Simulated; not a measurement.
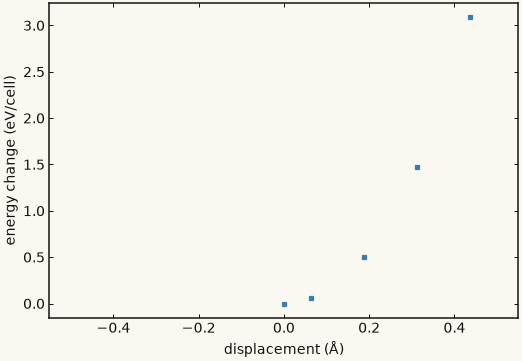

The plot gives the computed energy change against displacement for AlGaN₂, space group P-4m2 (No. 115).

Structure:
```
CELL_PARAMETERS angstrom
3.14088 0.00000 0.00000
0.00000 3.14088 0.00000
0.00000 0.00000 4.42384
ATOMIC_POSITIONS crystal
Al 0.50000 0.50000 0.50000
Ga 0.00000 0.00000 0.00000
N 0.50000 0.00000 0.73826
N 0.00000 0.50000 0.26174
```

How it was computed, with an electronic-structure code: all atoms of one element of a crystal moved along a line, all else fixed, by plane-wave density functional theory with PAW datasets, free energies less that of the undisturbed cell; scalar-relativistic. Level: r2SCAN, no spin polarisation.

- wave cutoff: 500 eV
- k mesh: 8×8×6
- occupations: Gaussian
- smearing width: 0.05 eV
- k shift: (0, 0, 0) (mesh steps)
- start: as given
- moved element: N
- direction: (1, 0, 0) (Cartesian unit vector)

The points at displacement −0.375, −0.125, 0.25 and 0.5 follow from computed ones by symmetry.

The points at displacement −0.5000 Å, −0.3750 Å, −0.2500 Å, −0.1250 Å, 0.1250 Å, 0.2500 Å, 0.3750 Å and 0.5000 Å are left out of the plot. What values does the calculation give there?

```csv
displacement (Å),energy change (eV/cell)
-0.5000,4.19
-0.3750,2.19
-0.2500,0.92
-0.1250,0.22
0.1250,0.22
0.2500,0.92
0.3750,2.19
0.5000,4.19
```

Note: reference crystal is not relaxed.

Cost: 9 of the runs behind this (r2SCAN single point; inputs of 4 atoms) took 4.9 to 35 s of wall time each (median 30 s), on one thread of Intel Xeon 6975P-C (Granite Rapids) or Intel Xeon Platinum 8259CL (Skylake/Cascade Lake). Launch command: `dft run input.yaml --threads 1 --pin off --max-ram 2560MiB --backend cpu --events-out ev --progress --plain --runs-dir out`. The hosts were shared, and the program was a development build.
